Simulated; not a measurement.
Single-point calculation of Zn$_{32}$O$_{33}$ (part 1 of 3)

System: Zn$_{32}$O$_{33}$ (defect cell, 65 atoms in the cell).
Method: DFT PBE, scalar-relativistic, plane waves, PAW, spin-polarised.

The structure derives from a Materials Project entry.

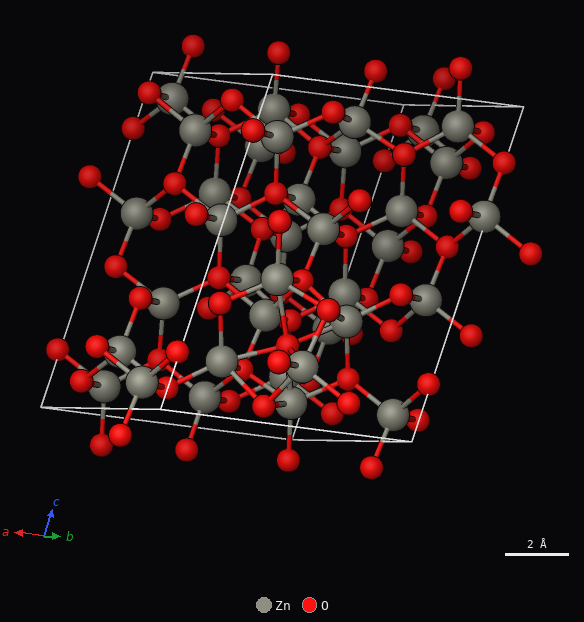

The input geometry (ball-and-stick view of the cell of the calculation, seen at an oblique angle; bonded neighbours outside the cell are drawn too). An atom can appear more than once, as a periodic image.

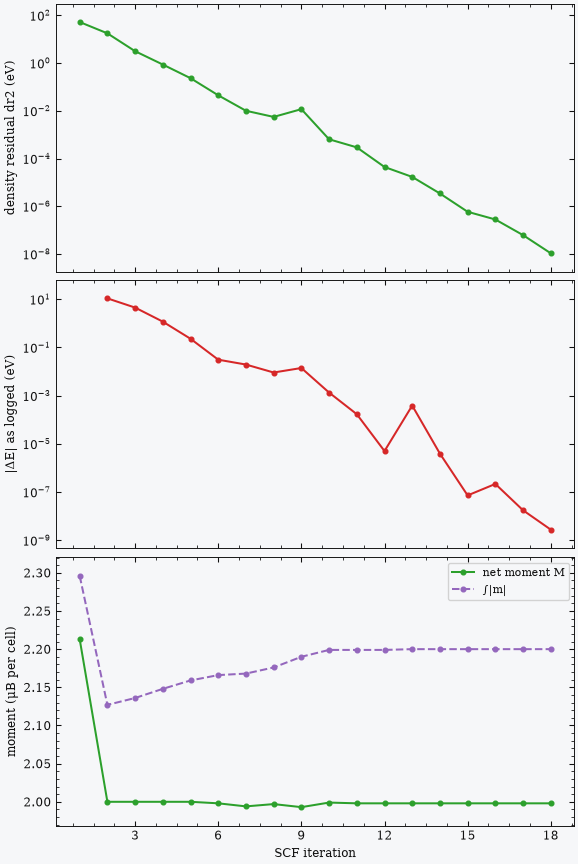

Convergence of the self-consistent field: density residual dr2, size of the energy change and magnetic moment against the SCF iteration. The residual comes down, with one marked jump up, by a factor of about 2, at step 9. The net moment goes from 2.2 to 2.0 μB per cell.

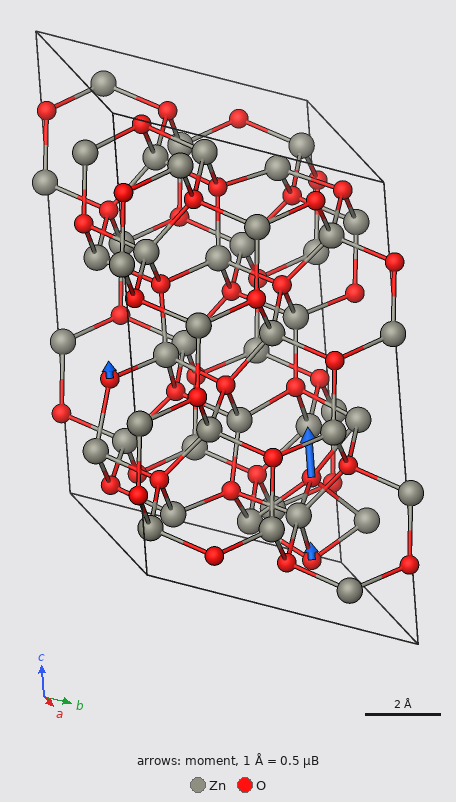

Magnetic moments of the sites as blue arrows (ball-and-stick view of the cell of the calculation, seen slightly off an axis); small moments hardly show. The run is collinear, so the axis drawn is arbitrary. Site moments: O65 (0.70 μB); O33, O37 (0.25 μB); Zn17 (0.07 μB); O42 (0.06 μB); O41 (0.05 μB). They are counted near the atoms and needn't add up to the moment of the cell. Atoms are counted from 1 in the order of the input.

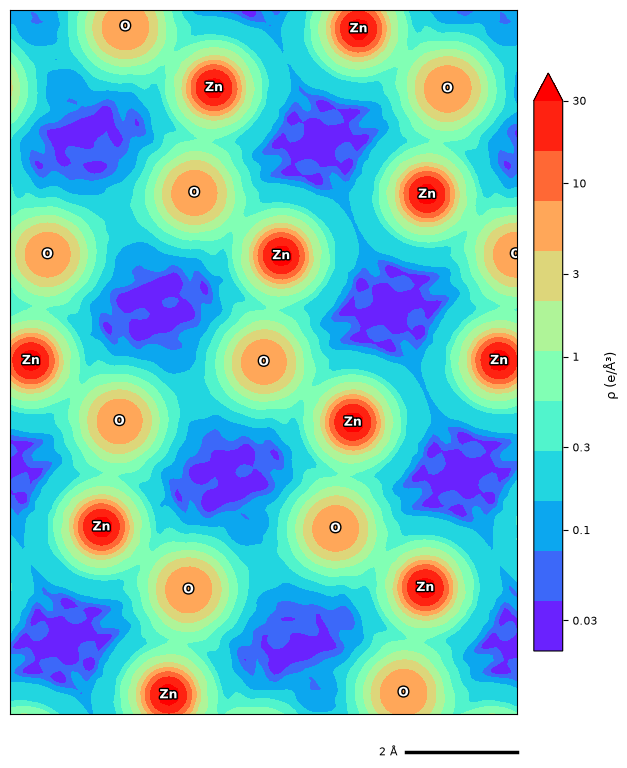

Valence pseudo-density on the (011̄) plane of the calculation cell. Atoms in the plane: Zn and O. Zn–O (1.94 Å): ρ is about 0.57 e/Å³ halfway. The density dies away to nearly zero in the voids. The plotted fields are those of the smooth pseudo-waves, so they aren't physical inside the PAW spheres.

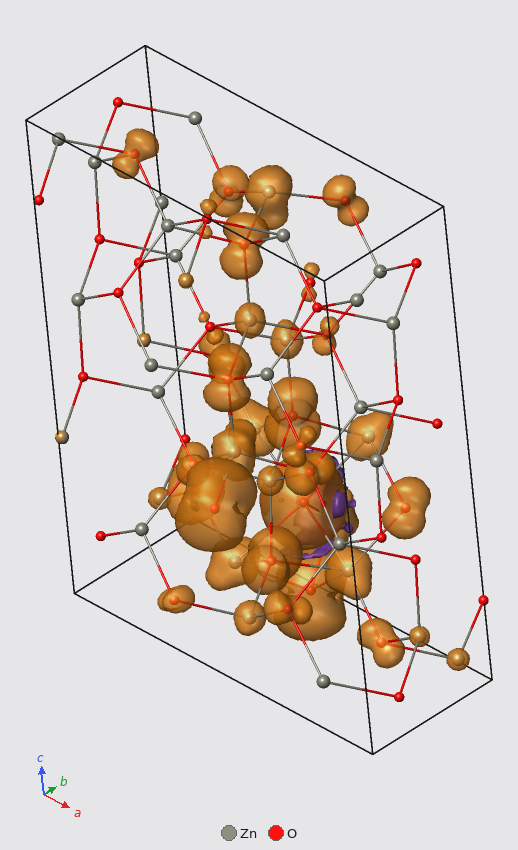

Isosurfaces of the spin density at +0.008 (orange) and −0.008 e/Å³ (purple), seen slightly off an axis. Sticks mark near contacts. The outline is the calculation cell. The largest spin moments sit on O: +0.7 μB in one cell of 65 atoms: a single local moment. The cell of the calculation (65 atoms) carries 2.0 μB net.

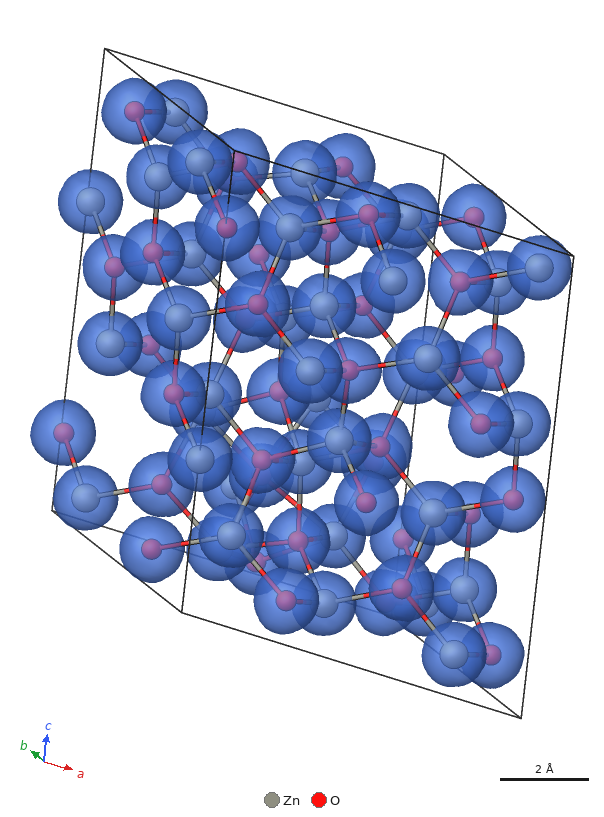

Isosurface of the valence pseudo-density at 1 e/Å³ (blue), seen slightly off an axis. Sticks mark near contacts. The outline is the calculation cell. At this value the density breaks into separate islands; it holds about 75 % of the electrons treated as valence. It is pinched off along the Zn–O (1.89 Å), Zn–O (1.93 Å), Zn–O (1.97 Å) and Zn–O (2.01 Å) contacts. On the grid the lowest density along these lines, outside the cores, is 0.67 e/Å³ (Zn–O, 1.89 Å), 0.59 e/Å³ (Zn–O, 1.93 Å), 0.54 e/Å³ (Zn–O, 1.97 Å) and 0.48 e/Å³ (Zn–O, 2.01 Å).

The input that produced these results follows, with the program's output.

### The input
```yaml
crystal:
  lattice:
    - [5.51757, 5.51757, -3.258779]
    - [-5.51757, 5.51757, 3.258779]
    - [5.51757, -5.51757, 9.776337]
  atoms:
    - { symbol: Zn, position: [0.1855108207, 0.1717277731, 0.1713255608] }
    - { symbol: Zn, position: [0.1799601768, 0.4241942536, 0.4200411669] }
    - { symbol: Zn, position: [0.6774658508, 0.6727365853, 0.1725778117], spin: 0.2 }
    - { symbol: Zn, position: [0.1813171137, 0.6691055514, 0.6698034948] }
    - { symbol: Zn, position: [0.1880186645, 0.9171663056, 0.9232682294] }
    - { symbol: Zn, position: [0.6849416665, 0.9213453318, 0.4184744665], spin: 0.2 }
    - { symbol: Zn, position: [0.6870582717, 0.1707301229, 0.6696089608] }
    - { symbol: Zn, position: [0.6824492137, 0.4188624944, 0.9222710501] }
    - { symbol: Zn, position: [0.8137669, 0.324364404, 0.3305102964] }
    - { symbol: Zn, position: [0.820098704, 0.5860242737, 0.5797299371] }
    - { symbol: Zn, position: [0.3246225349, 0.8295018453, 0.3267948833] }
    - { symbol: Zn, position: [0.8255399864, 0.834698041, 0.8294471647] }
    - { symbol: Zn, position: [0.8181233405, 0.0747432244, 0.0803709821] }
    - { symbol: Zn, position: [0.3195679253, 0.0804295729, 0.5783707644] }
    - { symbol: Zn, position: [0.3163331059, 0.3305140763, 0.8324274527] }
    - { symbol: Zn, position: [0.3188357924, 0.5834085749, 0.0826463019] }
    - { symbol: Zn, position: [0.5017295763, 0.9744209374, 0.1757094281], spin: 0.07 }
    - { symbol: Zn, position: [0.4993713724, 0.2663626867, 0.4278521517] }
    - { symbol: Zn, position: [-0.0085889552, 0.4837485258, 0.1700880667] }
    - { symbol: Zn, position: [0.5026677775, 0.4889597591, 0.6710761348] }
    - { symbol: Zn, position: [0.5043560121, 0.7371335882, 0.9040755377] }
    - { symbol: Zn, position: [0.0064853529, 0.7384456268, 0.4207168606] }
    - { symbol: Zn, position: [0.0058286977, 0.9906759498, 0.6717196887] }
    - { symbol: Zn, position: [0.0014590306, 0.2391167536, 0.9225750326] }
    - { symbol: Zn, position: [0.5014760434, 0.2479328838, 0.0800895573] }
    - { symbol: Zn, position: [0.5011755413, 0.5234001375, 0.3258694198] }
    - { symbol: Zn, position: [-0.0048314549, 0.7592573367, 0.0794130746] }
    - { symbol: Zn, position: [0.5009232901, 0.7644350806, 0.5850896994] }
    - { symbol: Zn, position: [0.5011160571, 0.0180184975, 0.8284307949] }
    - { symbol: Zn, position: [0.0077734488, 0.0129659623, 0.3307289785] }
    - { symbol: Zn, position: [0.0021638086, 0.2630234225, 0.5799434266] }
    - { symbol: Zn, position: [-0.0011247367, 0.5118553956, 0.8299610417] }
    - { symbol: O, position: [0.5076154743, 0.0461020771, 0.3442439451], spin: 0.25 }
    - { symbol: O, position: [0.5037999863, 0.2645332339, 0.5815698172] }
    - { symbol: O, position: [-0.0063308715, 0.5081425108, 0.3292239531] }
    - { symbol: O, position: [0.5001727293, 0.5065925124, 0.8272893851] }
    - { symbol: O, position: [0.4989234411, 0.7573570599, 0.056937572], spin: 0.25 }
    - { symbol: O, position: [0.0047672265, 0.7646678905, 0.5798883941] }
    - { symbol: O, position: [0.0101549151, 0.0154254482, 0.8317948392] }
    - { symbol: O, position: [-0.001903642, 0.2590155738, 0.0797730464] }
    - { symbol: O, position: [0.4982473483, 0.4730890586, 0.1643135823], spin: 0.05 }
    - { symbol: O, position: [0.505229342, 0.7427929978, 0.4303147716], spin: 0.06 }
    - { symbol: O, position: [0.0037456368, 0.9885388007, 0.1711267216] }
    - { symbol: O, position: [0.5028028951, 0.9924618004, 0.6711619439] }
    - { symbol: O, position: [0.4986938802, 0.2386978687, 0.9228277147] }
    - { symbol: O, position: [0.002594942, 0.2382282489, 0.4213586256] }
    - { symbol: O, position: [-0.0015566022, 0.4885746682, 0.6708389116] }
    - { symbol: O, position: [0.0004825115, 0.7384404489, 0.9214694177] }
    - { symbol: O, position: [0.682039465, 0.1576984133, 0.1733801316] }
    - { symbol: O, position: [0.6844832773, 0.4329267314, 0.4201528207] }
    - { symbol: O, position: [0.1683704502, 0.6631835459, 0.1692780488] }
    - { symbol: O, position: [0.6854749688, 0.6722563907, 0.6731349707] }
    - { symbol: O, position: [0.6868167181, 0.926762626, 0.9170572983] }
    - { symbol: O, position: [0.1919291646, 0.9195985419, 0.4198652394] }
    - { symbol: O, position: [0.1869861139, 0.1738805012, 0.6713805277] }
    - { symbol: O, position: [0.1827459805, 0.4242381558, 0.9235373691] }
    - { symbol: O, position: [0.320886498, 0.0687219439, 0.0842976476] }
    - { symbol: O, position: [0.3161671668, 0.3413192711, 0.3274796356] }
    - { symbol: O, position: [0.8101429818, 0.5794924923, 0.0801778139] }
    - { symbol: O, position: [0.3184236355, 0.5780991314, 0.5804274698] }
    - { symbol: O, position: [0.3183160493, 0.8330185821, 0.8257568202] }
    - { symbol: O, position: [0.8308731146, 0.831926966, 0.3322465387], spin: 0.2 }
    - { symbol: O, position: [0.8212794775, 0.0781626852, 0.5789870239] }
    - { symbol: O, position: [0.8175312485, 0.3283473293, 0.8302447039] }
    - { symbol: O, position: [0.4958379344, 0.7798045082, 0.2383747936], spin: 0.7 }
magnetization:
  spin_polarized: true
basis:
  ecutwfc: 420
  fft_grid_basis: typed
kpoints:
  mp_grid: { grid: [2, 2, 2] }
hamiltonian:
  xc: pbe
  pseudopotentials: { kind: paw }
scf:
  occupations: { method: gaussian, width: 0.05 }
output:
  forces: true
  stress: false
  eigenvalues: true
  bader: true
  write_density: true
  volumetric_format: npy
  populations: true
```

Launched with:
```bash
dft run input.yaml --threads 8 --pin off --max-ram 16384MiB --backend cpu --events-out ev --progress --plain --runs-dir out
```

### What the program printed
```
Engine: dft, aarch64-unknown-linux-gnu
Pseudopotentials: kind: paw
Pseudopotential: Zn, paw, valence charge 12, recommended cutoff 420 eV (normal), Zn.paw
Pseudopotential: O, paw, valence charge 6, recommended cutoff 420 eV (normal), O.paw
Functional definition: PBE
  parameter kappa = 0.804
  parameter beta = 0.06672455060314922
  exchange = pbe_x(kappa = kappa, mu = beta*pi^2/3)
  correlation = pbe_c(beta = beta)
Crystal: 65 atoms, lattice volume = 793.671 Å³
Basis set: ecut = 420 eV, 15551 PW (Γ), exchange–correlation on 120×120×180 points (8 copies of the dense FFT grid, shifted against one another)
Bands: 357, of which v1, the nominal top of the filled ones, is band 291 counted from 1 (290 counted from 0)
Symmetry: 1 space group operations
Space group: P1 (ITA 1), of the structure as read, at distance tolerance 9.3e-5 Å
Magnetic group: BNS 1.1 (UNI 1), of the structure as read, at distance tolerance 9.3e-5 Å
k-points: 8
Non-local potential: Zn, projectors of the file, l = 0: 2, l = 1: 2, l = 2: 3, l = 3: 1
Non-local potential: O, projectors of the file, l = 0: 2, l = 1: 2, l = 2: 1
PAW form: soft (Blöchl's): semilocal exchange-correlation on the pseudo side does not see the compensation charge
PAW one-centre angular grid: Zn, 590 points (default); XC on 64 Gauss nodes
PAW one-centre angular grid: O, 110 points (default); XC on 64 Gauss nodes
Initial density: superposition of atomic densities (chi_scale 0.1, normalization cell, long waves kept (reshape's long-wave potential 0.35 eV rms))
Starting moments: Σ|m| = 1.98 μB on 9 of 65 sites
Initial wavefunctions: pseudopotential atomic-orbital guess
Functional: x = pbe(κ = 0.804, μ = 0.2195149727645171), c = pbe(β = 0.06672455060314922)
```

Timing: the run behind this (65 atoms in its input) took 4.3 min (wall time) on 8 threads of Arm Neoverse V1, with a peak memory of 11 GiB. The host was shared, and the program was a development build.
